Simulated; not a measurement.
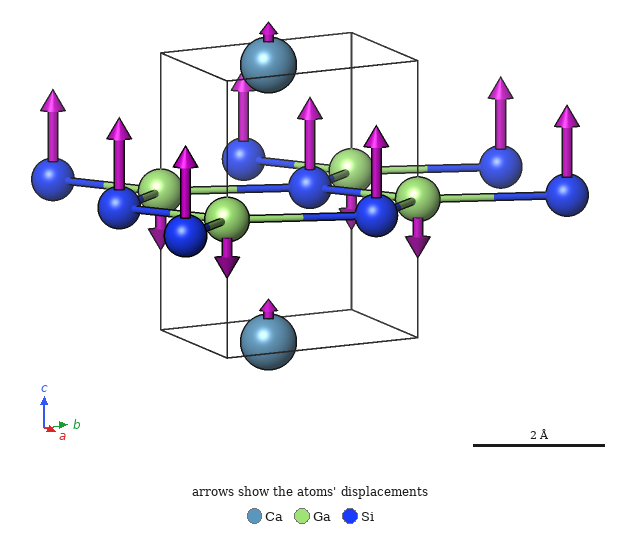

The lowest optical mode of solid CaGaSi, space group P-6m2 (No. 187), at the zone centre. The purple arrows are the displacements of the atoms (eigenvector over the root of the mass), of arbitrary overall length and sign. The picture is a ball-and-stick view of the cell of the calculation, seen slightly off an axis. Only the shorter bonds are drawn.

Theory: DFT PBEsol, scalar-relativistic, plane waves, PAW. Set-up: plane-wave cutoff 420 eV; k-point mesh 12 × 12 × 10; occupations fermi dirac; smearing width 0.15 eV; no spin polarisation.

The frequencies depend somewhat on the k-mesh and the smearing.

Question: Is this crystal at a minimum with respect to the drawn distortion?

Answer: Yes: this softest mode has a real frequency, and so have all others here. That speaks for this wave vector alone: the rest of the zone isn't judged here. This is the A₂″ mode at 1.04 THz, the lowest optical level, infrared-active by symmetry. The Si and Ca sublattices move against the Ga sublattice, along c; the kinetic energy is shared as Si 52 %, Ga 42 %, Ca 6 %. In this calculation the crystal has no gap, so free carriers would screen its infrared response.

Time and hardware: the PBEsol phonon run behind this took 5.7 min on one thread of Arm Neoverse N1, with a peak memory of 1.1 GiB. Command: `dft run input.yaml --threads 1 --pin off --max-ram 3072MiB --backend cpu --events-out ev --progress --plain --runs-dir out`. The host was shared, so the time is rough. The program was a development build.
